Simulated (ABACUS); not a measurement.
# Energy of SbAs along an even scaling of the cell

System: SbAs (R3m, 2 atoms in the cell).
Method: Kohn-Sham DFT of a periodic cell, PBE, PseudoDojo NC SR 0.4.1 PBE standard, no spin polarisation (ABACUS 3.10.1).

The 7 runs differ only in the geometry, by an even scaling of the cell at fixed fractional positions. The structure derives from a Materials Project entry.

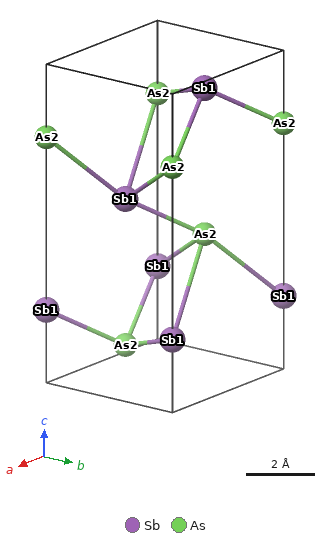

Figure 1. The structure of run 4 (ball-and-stick view of the cell 3 times as large as that of the calculation, set on its symmetry axes, seen at an oblique angle; atoms are numbered from 1 in the order of the input).

## Input of run 4
```
INPUT_PARAMETERS
suffix              SbAs
calculation         scf
basis_type          pw
pseudo_dir          ./
symmetry            1
dft_functional      pbe
ecutwfc             84
pseudo_rcut         10
nspin               1
nbands              19
ks_solver           dav
smearing_method     fd
smearing_sigma      0.00367493
scf_thr             1e-08
scf_nmax            100
mixing_type         broyden
mixing_beta         0.7
cal_force           1
cal_stress          1
kpar                4
```

## File STRU of run 4
```
ATOMIC_SPECIES
Sb 121.7600 Sb.upf
As 74.9216 As.upf

LATTICE_CONSTANT
1.8897261246

LATTICE_VECTORS
2.0327141219 1.1735880455 3.7165943000
-2.0327141219 1.1735880455 3.7165943000
0.0000000000 -2.3471760909 3.7165943000

ATOMIC_POSITIONS
Direct

Sb
0.0
1
0.7709015900 0.7709015900 0.7709015900 1 1 1

As
0.0
1
0.2291004100 0.2291004100 0.2291004100 1 1 1
```

## File KPT of run 4
```
K_POINTS
0
Gamma
8 8 8 0 0 0
```

Command:
```bash
OMP_NUM_THREADS=1 mpirun -np 4 abacus > log
```

Lattice vectors (Å) and fractional positions of run 4:
```
   2.032714    1.173588    3.716594
  -2.032714    1.173588    3.716594
   0.000000   -2.347176    3.716594
Sb  0.770902  0.770902  0.770902
As  0.229100  0.229100  0.229100
```

Run 2 differs from it as follows:
```diff
-2.0327141219 1.1735880455 3.7165943000
--2.0327141219 1.1735880455 3.7165943000
-0.0000000000 -2.3471760909 3.7165943000
+2.0052416444 1.1577268032 3.6663638952
+-2.0052416444 1.1577268032 3.6663638952
+0.0000000000 -2.3154536064 3.6663638952
```

## Results, with one run withheld

| run | volume per atom (Å³) | free energy per atom, from the lowest run given (meV) | pressure (GPa) |
| --- | --- | --- | --- |
| 1 | 25.003 | 35.57 | 5.70 |
| 2 | 25.535 | ? | ? |
| 3 | 26.067 | 8.34 | 2.55 |
| 4 | 26.599 | 2.05 | 1.21 |
| 5 | 27.131 | 0.00 | −0.01 |
| 6 | 27.663 | 1.78 | −1.10 |
| 7 | 28.194 | 7.00 | −2.06 |

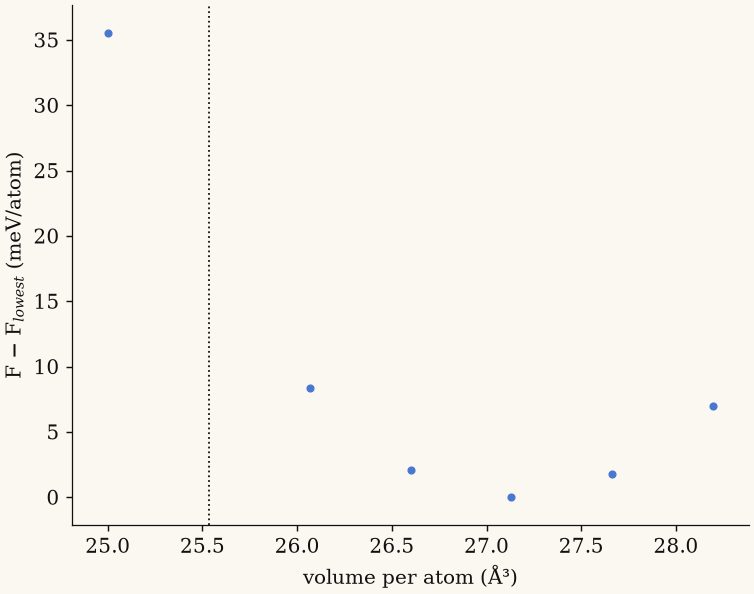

Figure 2. Free energy per atom of the runs given; the dotted line marks run 2.

What should run 2 give?

A cubic polynomial in V^(−2/3) (the Birch–Murnaghan form), fitted to the 6 runs given, misses them by under 0.01 meV per atom. With x = V^(−2/3) − 0.11183 Å⁻², it reads F = 1.11 + 2014.3 x + 9.1506e+05 x² + 1.0688e+06 x³ (meV per atom). At run 2 it gives 19.34 meV per atom, and the run itself gives 19.34. The slope of the fit gives a pressure −dF/dV of 4.07 GPa there, and the run prints 4.05 GPa. The fit has its minimum at 27.141 Å³ per atom, where V d²F/dV² gives 58.6 GPa. Cell shape and fractional positions are held, so this is the stiffness under even scaling; the relaxed bulk modulus wasn't computed.

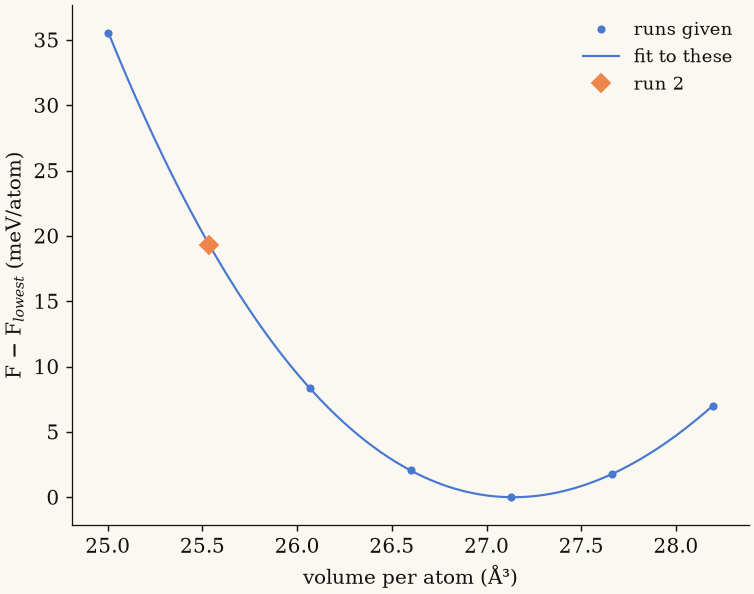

Figure 3. The fit and the withheld run.

## Some lines of the output (run 2)
```
[...]
                          Volume (Bohr^3) = 344.632
                             Volume (A^3) = 51.0692
 E_Fermi        0.8070418406         10.9803675562
 E_Fermi        0.8136786539         11.0706660341
 E_Fermi        0.8132957974         11.0654570043
 E_Fermi        0.8147174271         11.0847992678
 E_Fermi        0.8147162189         11.0847828296
 E_Fermi        0.8147981566         11.0858976496
 E_KS(sigma->0) -394.0420980151      -5361.2177848793
 E_Fermi        0.8147931706         11.0858298122
 final etot is -5361.2188504 eV
 EFERMI = 11.085829812 eV
 TOTAL-PRESSURE: 40.479886 KBAR
 !FINAL_ETOT_IS -5361.2188504063115033 eV
```

Timing: 7 timed runs behind this (PBE equation of state; inputs of 2 atoms) took 15 to 23 s of wall time each (median 20 s), on 4 MPI ranks of Intel Xeon 6975P-C (Granite Rapids). The hosts were shared with other jobs, which can slow a run.
